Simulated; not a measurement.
# Fermi surface of LiHPd (space group P4/mmm, No. 123)

```xyz
3
Lattice="2.7795 0.0000 0.0000 0.0000 2.7795 0.0000 0.0000 0.0000 3.9043" Properties=species:S:1:pos:R:3 pbc="T T T"
Li    1.3897    1.3897    1.9522
H     1.3897    1.3897    0.0000
Pd    0.0000    0.0000    0.0000
```

These are results of an electronic-structure code, DFT LDA, scalar-relativistic, plane waves, PAW; levels and slopes on a dense k mesh at the converged density, not measurements. No spin polarisation. k mesh for the levels: 26×26×20. The geometry was not relaxed (residual pressure −5 GPa). The cell comes from a database of computed structures, not from a measurement.

### 1. The sheets

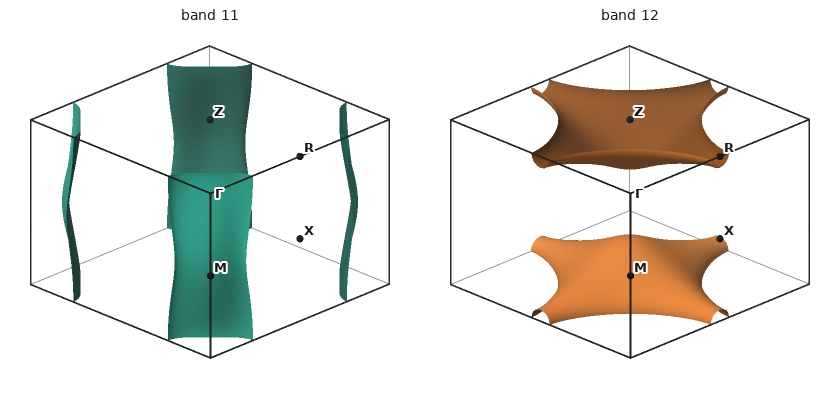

Computed Fermi surface of this crystal. Each panel holds one band. The brighter face of a sheet looks towards empty states.

Summarise the topology of this Fermi surface.

Answer. Two bands cross the Fermi level; this is a three-dimensional metal.

Band 11: one open hole tube parallel to Γ–Z.
Band 12: an open sheet between a empty part that runs through the repeated zones in all directions and a filled one that does so in two.

### 2. Cuts and bands

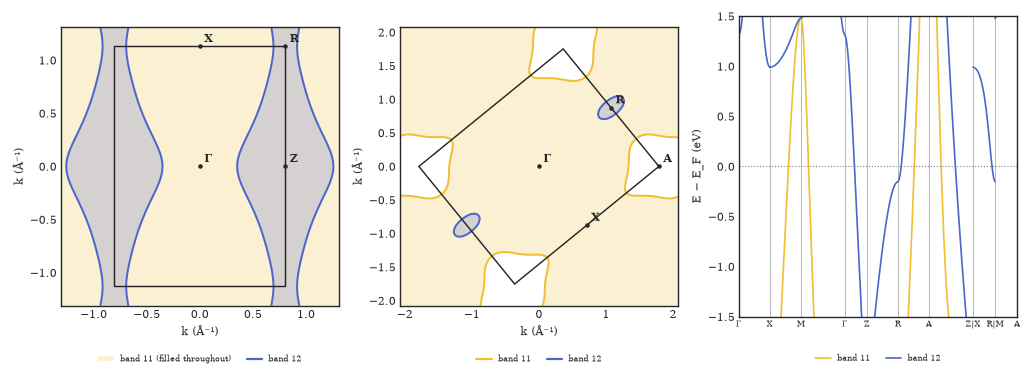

This crystal: cuts through the Fermi surface in the plane through Γ, Z and R and the plane through Γ, A and R, filled states shaded, and the bands that cross the Fermi level.

For each band, read its level at the labelled points (eV from the Fermi level).

Answer.
```csv
band,Γ,Z,M,A,R,X
band 11,below,below,+1.48,above,below,below
band 12,+1.31,below,+1.48,above,−0.15,+0.99
```

Negative values are filled states; "above" and "below" lie outside the plotted window.

### 3. Weight on the atoms

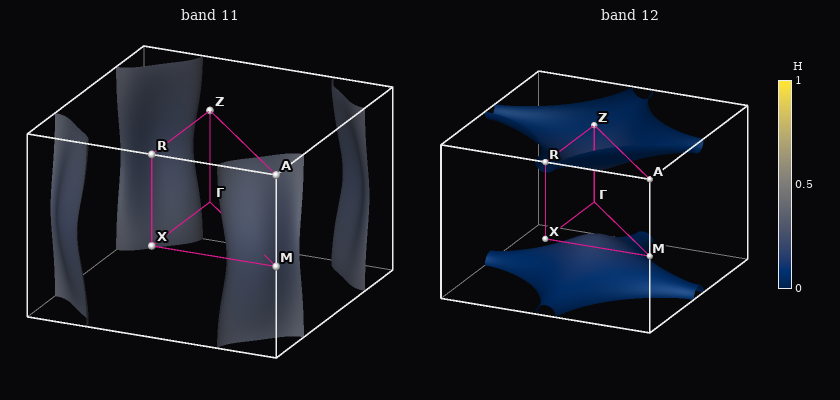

Fermi surface of this crystal, coloured by the weight of the states on H (Voronoi cells).

How much H character do the sheets have, and what else?

Answer. Band 11: Pd (52 %), H (32 %) and Li (17 %). Band 12: Li (48 %), Pd (43 %) and H (9 %).

Spin-orbit coupling is left out; with Pd it can split, shift or remove sheets. Necks and pockets thinner than about two mesh steps aren't resolved, so separate pockets may in truth be joined.

Time for the whole run: 29 s on 1 thread of Arm Neoverse V1 (shared host), peak memory 0.52 GiB.
